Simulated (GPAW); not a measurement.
# ZnO (zincite) (P6_3mc) in GPAW: further runs

Aim: see how the results for ZnO (zincite) move with the level of theory and the settings. Levels: PBEsol, r2SCAN, LDA, PBE, vdW-DF-cx. Tasks: band structure, equation of state.

All numbers are computed with GPAW 26.7.0; they aren't measurements. Logs are shortened: lines on timing, memory, paths and dates and some standing lists are left out, and cuts for length are marked. The log counts tension as positive stress, the text compression.

**Measured values to compare with.**

“Electronic structure of alkaline earth and post-transition metal oxides”, 2009, arxiv:0908.1581 quotes, for a bulk crystal of ZnO: band gap 3.37 eV.

How close the calculation comes is told below.

## Step 1: The structure

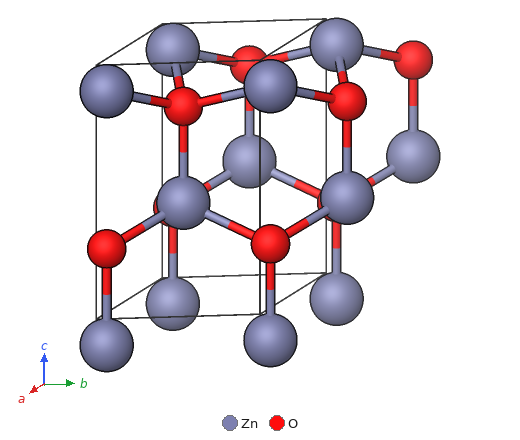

The structure, seen slightly off an axis (zinc blue, oxygen red).

## Step 2: Band structure, PBEsol

File run.py:

```python
from ase import Atoms
from ase.dft.bandgap import bandgap
from ase.io import write
from ase.units import GPa
from gpaw import GPAW, PW, setup_paths

setup_paths.insert(0, '.')

atoms = Atoms(['Zn', 'Zn', 'O', 'O'],
              cell=[[3.249308, 0.0, 0.0],
                    [-1.624654, 2.8139832727, 0.0],
                    [0.0, 0.0, 5.205709]],
              scaled_positions=[[0.6666666667, 0.3333333333, 0.0],
                                [0.3333333333, 0.6666666667, 0.5],
                                [0.3333333333, 0.6666666667, 0.87901],
                                [0.6666666667, 0.3333333333, 0.37901]],
              pbc=True)

calc = GPAW(mode=PW(800),
            xc='PBEsol',
            kpts={'size': (8, 8, 4), 'gamma': True},
            occupations={'name': 'fermi-dirac', 'width': 0.05},
            nbands=31,
            convergence={'density': 1e-05, 'energy': 1e-05},
            maxiter=150,
            txt='gpaw.txt')
atoms.calc = calc
energy = atoms.get_potential_energy()
forces = atoms.get_forces()
stress = atoms.get_stress()
calc.write('gs.gpw')
write('result.traj', atoms)
print(f'Energy: {energy:.6f} eV')
print('Forces (eV/A):')
print(forces.round(4))
print('Stress (GPa):', (stress / GPa).round(3))
print('Fermi level:', round(calc.get_fermi_level(), 4), 'eV')
print(f'Gap: {bandgap(calc)[0]:.4f} eV, direct: {bandgap(calc, direct=True)[0]:.4f} eV')

path = atoms.cell.bandpath('GMKGALHA,LM,KH', npoints=80, eps=1e-4)
bs_calc = calc.fixed_density(kpts=path, symmetry='off', nbands=45,
                             convergence={'bands': 'CBM+6.0', 'eigenstates': 1e-6}, txt='bands.txt')
bs = bs_calc.band_structure()
bs.write('bs.json')
print(f'Gap on the path: {bandgap(bs_calc)[0]:.4f} eV')
```

Potentials or basis: PAW data sets generated in the run's folder for this functional, pw.

Launch:

```bash
$ gpaw-setup -f PBEsol O Zn
$ OMP_NUM_THREADS=1 python run.py
```

gpaw.txt:

```text
__  _  _
 | _ |_)|_||  |
 |__||  | ||/\| - 26.7.0

Input parameters:
  mode=PW(ecut=800.0),
  convergence={'density': 1e-05, 'energy': 1e-05},
  kpts=MonkhorstPack(size=(8, 8, 4), gamma=True),
  maxiter=150,
  nbands=31,
  occupations=Occupations(name='fermi-dirac', width=0.05),
  xc=XC(name='PBEsol')

Diagonalizing LCAO Hamiltonian
Converting LCAO to pw mode

        O

        Zn

           O

           Zn

Atoms  # Å, Bohr magnetons
|   | symbol |         x |        y |        z |    initial magnetic moments |
|---|--------|-----------|----------|----------|-----------------------------|
| 0 |     Zn |  1.624654 | 0.937994 | 0.000000 | ( 0.0000,  0.0000,  0.0000) |
| 1 |     Zn | -0.000000 | 1.875989 | 2.602854 | ( 0.0000,  0.0000,  0.0000) |
| 2 |      O | -0.000000 | 1.875989 | 4.575870 | ( 0.0000,  0.0000,  0.0000) |
| 3 |      O |  1.624654 | 0.937994 | 1.973016 | ( 0.0000,  0.0000,  0.0000) |

Unit cell  # Å
| periodic |         x |        y |        z |  lengths |     angles |
|----------|-----------|----------|----------|----------|------------|
|      yes |  3.249308 | 0.000000 | 0.000000 | 3.249308 |  90.000000 |
|      yes | -1.624654 | 2.813983 | 0.000000 | 3.249308 |  90.000000 |
|      yes |  0.000000 | 0.000000 | 5.205709 | 5.205709 | 120.000000 |

Number of symmetries: 6
Symmetry operations  # r_c * U_cc + t_c -> r_c
|   | kind |            matrix            |
|---|------|------------------------------|
| 0 |  σ   |  1, 1, 0,  0,-1, 0,  0, 0, 1 |
| 1 |  E   |  1, 0, 0,  0, 1, 0,  0, 0, 1 |
| 2 |  C3  |  0, 1, 0, -1,-1, 0,  0, 0, 1 |
| 3 |  σ   |  0,-1, 0, -1, 0, 0,  0, 0, 1 |
| 4 |  σ   | -1, 0, 0,  1, 1, 0,  0, 0, 1 |
| 5 |  C3  | -1,-1, 0,  1, 0, 0,  0, 0, 1 |

BZ-sampling:
  Number of BZ points: 256
  Number of IBZ points: 35

  Monkhorst-Pack size: [8, 8, 4]
  Monkhorst-Pack shift: [0.0625, 0.0625, 0.125]

K-points  # in reciprocal-cell coordinates
|     |                                coordinates |     weight |
|-----|--------------------------------------------|------------|
|   0 | (  0.00000000,   0.00000000,   0.00000000) | 0.00390625 |
|   1 | (  0.00000000,   0.00000000,   0.25000000) | 0.00781250 |
|   2 | (  0.00000000,   0.00000000,   0.50000000) | 0.00390625 |
|   3 | (  0.12500000,   0.00000000,  -0.25000000) | 0.02343750 |
|   4 | (  0.12500000,   0.00000000,   0.00000000) | 0.02343750 |
|   5 | (  0.12500000,   0.00000000,   0.25000000) | 0.02343750 |
|   6 | (  0.12500000,   0.00000000,   0.50000000) | 0.02343750 |
|   7 | (  0.25000000,  -0.12500000,   0.00000000) | 0.02343750 |
|   8 | (  0.25000000,  -0.12500000,   0.25000000) | 0.04687500 |
|   9 | (  0.25000000,  -0.12500000,   0.50000000) | 0.02343750 |
| ... |                                            |            |
|  34 | (  0.50000000,   0.50000000,   0.50000000) | 0.01171875 |

Plane wave coefficients: 2474
Cutoff: 800.0 eV

Spin-components: 1 (collinear spins)
Bands:           31
Projectors:      22
Spin-degeneracy: 2
Datatype:        complex128

Parallelization:
  kpt:    1
  domain: 1
  band:   1

Density:
  Valence electrons: 36.0
  Components: 1
  Grid points: [24 24 35]
  Charge: 0.0  # |e|

Potential:
  Grid points: [24 24 35]

species:
  Zn:
    name:    Zinc
    Z:       30.0
    valence: 12
    core:    18
    charge:  0.0  # [|e|]
    compensation charges:
      type: gauss
      rc: 0.37  # [Å]
      lmax: 2
    cutoffs:
      filter: 2.14  # [Å]
      core: 2.28  # [Å]
    projectors
    | kind |    occ | energy [eV] | rcut [Å] |
    |------|--------|-------------|----------|
    |   4s |  2.000 |      -5.996 |    1.286 |
    |   4p |  0.000 |      -1.076 |    1.270 |
    |   3d | 10.000 |     -10.170 |    1.180 |
    |    s |        |      21.215 |    1.286 |
    |    p |        |      26.135 |    1.270 |
    |    d |        |      17.041 |    1.180 |

    Using partial waves for Zn as LCAO basis

  O:
    name:    Oxygen
    Z:       8.0
    valence: 6
    core:    2
    charge:  0.0  # [|e|]
    compensation charges:
      type: gauss
      rc: 0.21  # [Å]
      lmax: 2
    cutoffs:
      filter: 1.17  # [Å]
      core: 0.83  # [Å]
    projectors
    | kind |    occ | energy [eV] | rcut [Å] |
    |------|--------|-------------|----------|
    |   2s |  2.000 |     -23.808 |    0.688 |
    |   2p |  4.000 |      -8.972 |    0.598 |
    |    s |        |       3.404 |    0.688 |
    |    p |        |      18.239 |    0.598 |
    |    d |        |       0.000 |    0.619 |

    Using partial waves for O as LCAO basis

Reference energy: -101713.425093  # eV

eigensolver:
  PPCG
  Converge bands: occupied
  niter=2

density mixing:
  MSR1-Mixer
  Pratt-step length: 0.05
  Maximum mixing coefficient: 0.75
  Old densities: 10
  SVD Regularization: 0.005
  Good broyden scale: 1.0
  Trust region scale: 1.0
  Backstep threshold: 4.0
  History deletion threshold: 6.0
  Fourier metric: weight=20.0, sigma=0.015

occupation numbers:
  Fermi-Dirac:
    width: 0.0500  # eV

poisson solver:
  ecut: 6400.0  # eV

xc functional:
  name: PBEsol with 2 nearest neighbor stencil

convergence criteria:
- Maximum integral of absolute [dens]ity change: 1e-05 electrons / valence electron
- Maximum [total energy] change in last 3 cyles: 1e-05 eV / valence electron
- Maximum integral of absolute [eigenst]ate change: 4e-08 eV^2 / valence electron
maximum number of iterations: 150

SCF iterations
|iter     | |      energy | eigst |  dens |
|---------|-|-------------|-------|-------|
|iter:   1| |  -22.887314 | +0.49 |       |
|iter:   2| |  -22.064115 | -1.55 | -1.01 |
|iter:   3| |  -20.060045 | -0.64 | -1.06 |
|iter:   4| |  -20.053651 | -3.17 | -1.63 |
|iter:   5| |  -20.056215 | -2.84 | -1.89 |
|iter:   6| |  -20.056295 | -4.53 | -2.95 |
|iter:   7| |  -20.056396c| -5.32 | -3.32 |
|iter:   8| |  -20.056414c| -5.80 | -3.71 |
|iter:   9| |  -20.056414c| -7.37 | -4.67 |
|iter:  10| |  -20.056414c| -7.56c| -4.98 |
|iter:  11| |  -20.056414c| -8.32c| -5.30c|

Converged in 11 steps
Energy contributions relative to reference atoms: (reference = -101713.425093)

Energy contributions:
  Kinetic:          37.117636
  Coulomb:         -32.882946
  Zero:              0.378214
  External:          0.000000
  Xc:              -24.669311
  Entropy:          -0.000012
  Spinorbit:         0.000000
  ----------------------------
  Free energy:     -20.056420
  Extrapolated:    -20.056414

dipole moment: (0.000002, -0.000000, -8.258169)  # |e|*Ang

Fermi level: 4.129
Eigenvalues  # (at kpt = [0.000, 0.000, 0.000])
| band index |      eig [eV] | occ [0-2] |
|------------|---------------|-----------|
|          0 |       -14.244 |     2.000 |
|        ... |               |           |
|         10 |        -0.538 |     2.000 |
|         11 |        -0.538 |     2.000 |
|         12 |        -0.271 |     2.000 |
|         13 |         2.934 |     2.000 |
|         14 |         2.934 |     2.000 |
|         15 |         3.678 |     2.000 |
|         16 |         3.751 |     1.999 |
|         17 |         3.751 |     1.999 |
|         18 |         4.443 |     0.004 |
|         19 |         8.858 |     0.000 |
|         20 |        11.891 |     0.000 |
|         21 |        16.475 |     0.000 |
|         22 |        16.475 |     0.000 |
|         23 |        17.728 |     0.000 |
|         24 |        17.752 |     0.000 |
|         25 |        17.752 |     0.000 |
|        ... |               |           |
|         30 |        23.447 |     0.000 |

Gap: 0.692 eV
Transition (v -> c):
  (s=0, k=0, n=17, [0.00, 0.00, 0.00]) -> (s=0, k=0, n=18, [0.00, 0.00, 0.00])
No difference between direct/indirect transitions

Forces  # eV/Ang
|        x |        y |        z |
|----------|----------|----------|
| -0.00000 |  0.00000 | -0.06279 |  # Zn   0
|  0.00000 |  0.00000 | -0.06297 |  # Zn   1
|  0.00000 | -0.00000 |  0.06286 |  # O    2
|  0.00000 |  0.00000 |  0.06294 |  # O    3

Stress tensor  # eV/Ang^3
|         x |         y |         z |
|-----------|-----------|-----------|
|  0.012964 | -0.000000 | -0.000000 |
| -0.000000 |  0.012964 | -0.000000 |
| -0.000000 | -0.000000 |  0.002607 |

# Writing to gs.gpw (mode='')
```

stdout:

```text
Energy: -20.056414 eV
Forces (eV/A):
[[-0.      0.     -0.0628]
 [ 0.      0.     -0.063 ]
 [ 0.     -0.      0.0629]
 [ 0.      0.      0.0629]]
Stress (GPa): [ 2.077  2.077  0.418 -0.    -0.    -0.   ]
Fermi level: 4.1293 eV
Gap: 0.6922 eV, direct: 0.6922 eV
Gap on the path: 0.6922 eV
```

Run time: 2.6 min. Hardware: 1 thread of Arm Neoverse V2, shared host; peak memory 0.45 GiB.

What came out:

```
Free energy             : -20.0564 eV
Pressure                : -1.5 GPa
Largest force           : 0.063 eV/Å
Band gap on the k mesh  : 0.69 eV, direct
Band gap along the path : 0.69 eV, direct
```

Forces in eV/Å, atoms in the order of the input:
```
Zn   0.000  0.000 -0.063
Zn   0.000  0.000 -0.063
O    0.000  0.000  0.063
O    0.000  0.000  0.063
```

Stress tensor (GPa, compression positive):
```
-2.08  0.00  0.00
 0.00 -2.08  0.00
 0.00  0.00 -0.42
```

Levels at the corners of the path, in eV from the valence-band top:
```
point  band 16  band 17  band 18  band 19  band 20
    Γ    -0.07     0.00     0.00     0.69     5.11
    M    -2.30    -1.30    -0.83     5.68     6.71
    K    -1.93    -1.93    -1.73     7.51     7.61
    Γ    -0.07     0.00     0.00     0.69     5.11
    A    -0.40    -0.40    -0.40     3.38     3.38
    L    -1.52    -1.36    -1.36     5.58     5.58
    H    -2.70    -1.24    -1.24     7.85     7.85
    A    -0.40    -0.40    -0.40     3.38     3.38
    L    -1.52    -1.36    -1.36     5.58     5.58
    M    -2.30    -1.30    -0.83     5.68     6.71
    K    -1.93    -1.93    -1.73     7.51     7.61
    H    -2.70    -1.24    -1.24     7.85     7.85
```

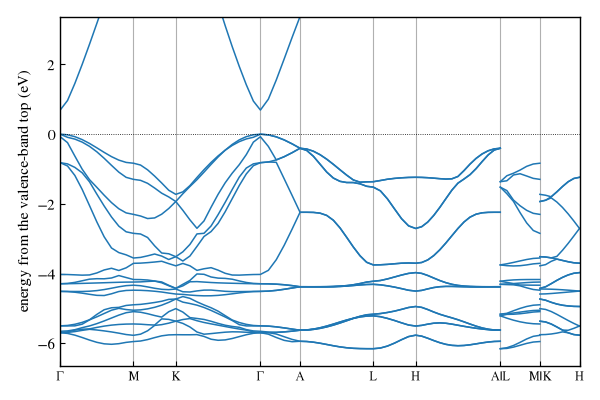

Bands along the path. Deeper bands lie below the picture.

[end of part 1 of 4]
